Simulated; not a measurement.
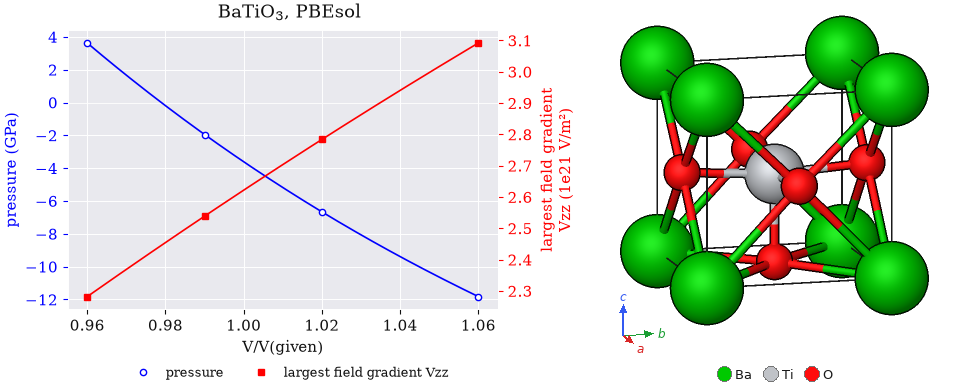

Plotted: pressure and largest field gradient Vzz against V/V(given) for BaTiO₃, space group P4mm (No. 99). The conventional cell is drawn beside the plot.

Cell as given: a = 4.000 Å, b = 4.000 Å, c = 4.018 Å, α = 90.00°, β = 90.00°, γ = 90.00°; 5 atoms.

Calculation: periodic Kohn-Sham DFT of a crystal at fixed atoms, scaled to the stated factor times the given cell; pressure positive in compression. Level: PBEsol.

- method: frozen-core PAW
- relativity: scalar
- k mesh: 7×7×7
- occupations: Fermi–Dirac
- smearing width: 0.08 eV
- wave cutoff: 420 eV
- PAW set: soft_2

V(given) is 12.86 Å³/atom.

How does the pressure vary with V/V(given)?

It falls from 3.6 GPa at V/V(given) 0.96 to −11.8 GPa at 1.06, and changes sign near 0.98.

Read off the course of the largest field gradient Vzz.

It rises from 2.282 1e21 V/m² at V/V(given) 0.96 to 3.092 1e21 V/m² at 1.06.

Caveats: PAW files made with PBE; field gradient without spin-orbit coupling on heavy atoms; no spin-orbit coupling on heavy atoms; the atomic fractions, and in a volume scan the shape, are frozen while scaling, which makes layered, chain and framework solids too stiff.

Run times: 4 timed runs behind this (inputs of 5 atoms) took 3.1 to 3.5 s of wall time each, on 2 threads of Intel Xeon 6975P-C (Granite Rapids). Launch command: `dft run input.yaml --threads 2 --pin off --max-ram 8192MiB --backend cpu --events-out ev --progress --plain --runs-dir out`. The hosts were shared with other jobs. The program was a development build.
